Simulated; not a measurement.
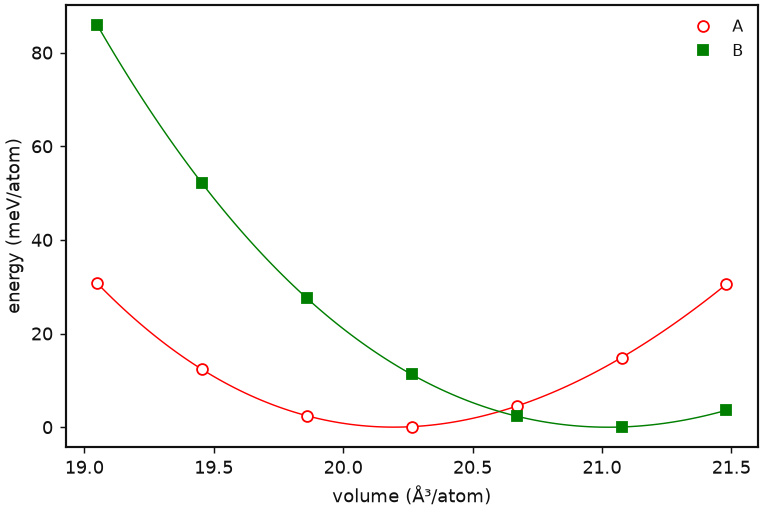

The figure compares two calculations of the energy against volume, each curve from its own zero. The first is for PtSe₂, space group P-3m1 (No. 164).

The cell holds 3 atoms.

How it was computed, with an electronic-structure code: all-electron LAPW DFT, no spin polarisation; energies at scaled volumes of the given cell, shape and fractions fixed, counted from the fit's minimum, third-order Birch-Murnaghan fit. Level: LDA.

- k mesh: 8×8×5
- occupations: Fermi–Dirac
- smearing width: 0.05 eV
- potentials: all electron LAPW, scalar relativistic
- program settings: basis error eV/atom 0.002

In the second, the level changes from LDA to r2SCAN.

> Which of A and B is the second calculation, and what did the change do?

B. The equilibrium volume rises from 20.20 to 21.02 Å³/atom (+4.1 %) and the bulk modulus falls from 135 to 122 GPa (−10 %).

For both, limits of the calculation: spin-orbit coupling left out, heavy elements; the atomic fractions, and in a volume scan the shape, are frozen while scaling, which makes layered, chain and framework solids too stiff.

V0 and the bulk modulus come from third-order Birch–Murnaghan fits.

Wall time of the runs with 3 atoms in the input: LDA equation of state, 99 s; r2SCAN equation of state, 2 min. They ran on 2 threads of Intel Xeon Platinum 8375C (Ice Lake). The times give a sense of scale, and aren't a controlled comparison. The hosts were shared with other jobs. The program was a development build.
